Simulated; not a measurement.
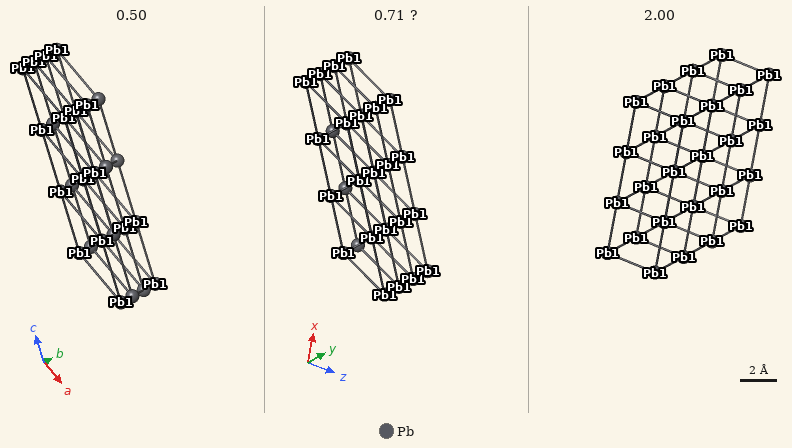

A scan of crystalline Pb (Im-3m): the ratio of the cell's length along [111] to its lengths across, counted as 1 for the reference, is changed at fixed volume (a trigonal path), with the atoms kept at their fractional coordinates. x, y and z are the Cartesian axes of the input. The picture is a ball-and-stick view of the cell of the calculation, repeated 1 × 3 × 3 with one cell outlined, seen slightly off an axis.

Computed with DFT LDA, scalar-relativistic, plane waves, PAW. Settings: plane-wave cutoff 420 eV; k-point mesh 18 × 18 × 18; occupations gaussian; smearing width 0.15 eV; no spin polarisation. Energies (free energies at the smearing named) are counted from the cell as listed in its source, which wasn't relaxed.

```
axial ratio over its reference value  E − E(ref) (meV/atom)
                                0.50                   4439
                                0.60                   1654
                                0.71                      ?
                                0.85                     76
                                0.93                     14
                                1.00                      0
                                1.08                     11
                                1.20                     46
                                1.41                    117
                                1.70                    121
                                2.00                    117
```

### Estimate the missing energy from the other rows, and compare with the calculation.

A straight line between the two neighbours gives 960 meV/atom. A cubic through the four nearest rows (0.50, 0.60, 0.85, 0.93) gives, with Lagrange weights, (−0.2251)(4439) + (0.7840)(1654) + (0.7260)(76) + (−0.2849)(14) = 349 meV/atom. The calculation gives 518 meV/atom, so the cubic is 169 meV/atom too low and the straight line 442 meV/atom too high, as the curve bends upwards here.

The whole profile:

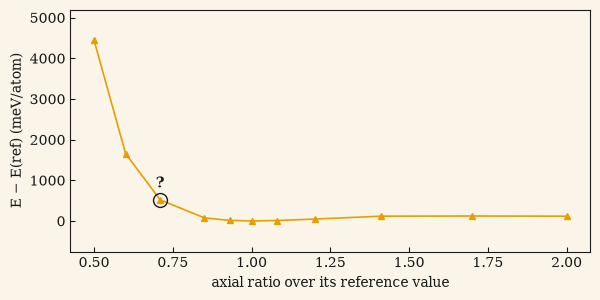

Timing: 11 of the runs behind this (LDA single point) took 1.1 to 4.1 s of wall time each (median 3.1 s), on one thread (processor not recorded). The program was a development build.
